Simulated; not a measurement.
Input structure:

```
In Rh
1.0
     4.44838    0.00000    0.00000
    -2.22419    3.85241    0.00000
     0.00000    0.00000    5.78169
In Rh
3 3
Direct
  0.00000 0.00000 0.00000
  0.66667 0.33333 0.33333
  0.33333 0.66667 0.66667
  0.33333 0.66667 0.16667
  0.00000 0.00000 0.50000
  0.66667 0.33333 0.83333
```

Q: Before looking at a picture, describe the arrangement of atoms.

A: The compound is InRh. Symmetry: R-3m (No. 166), rhombohedral (trigonal R) lattice. Cell content 3 In, 3 Rh; Z = 3. Each In atom has eight Rh in a cubic arrangement at 2.74 to 2.89 Å around it. Each Rh has eight In in a cubic arrangement at 2.74 to 2.89 Å. The bonds build a three-dimensional framework.

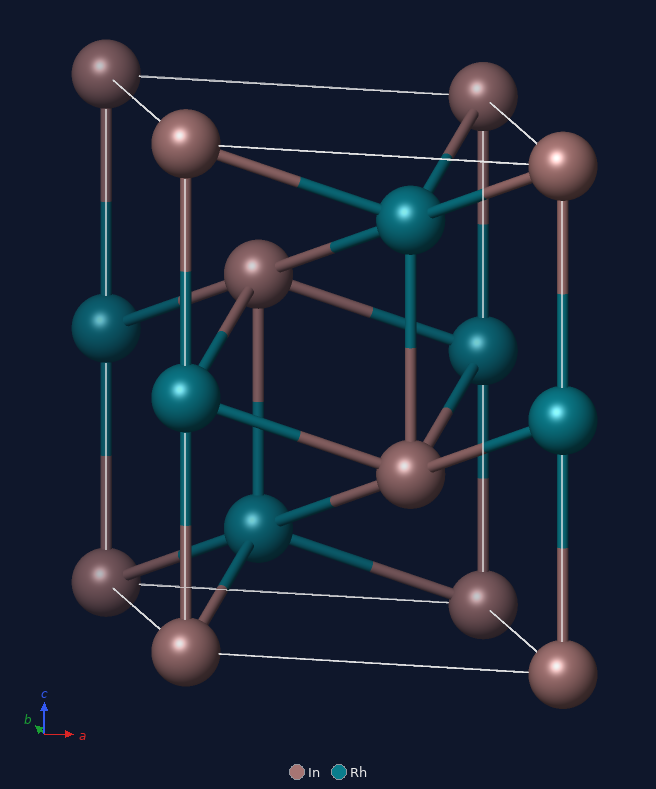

View slightly off an axis, drawn as a ball-and-stick model. Thin lines show the conventional unit cell, with boundary atoms drawn in all their periodic places. Colours: indium brown, rhodium blue.

The model was built from a structure listed in the Materials Project. The cell was then strained or its atoms displaced on purpose. The program was used for an electronic-structure calculation on it.

The run behind this (2 atoms in its input) took 8.3 s of wall time on one thread (processor not recorded). Launch command: `dft run input.yaml --threads 1 --pin off --max-ram 2048MiB --backend cpu --events-out ev --progress --plain --runs-dir out`. The program was a development build.
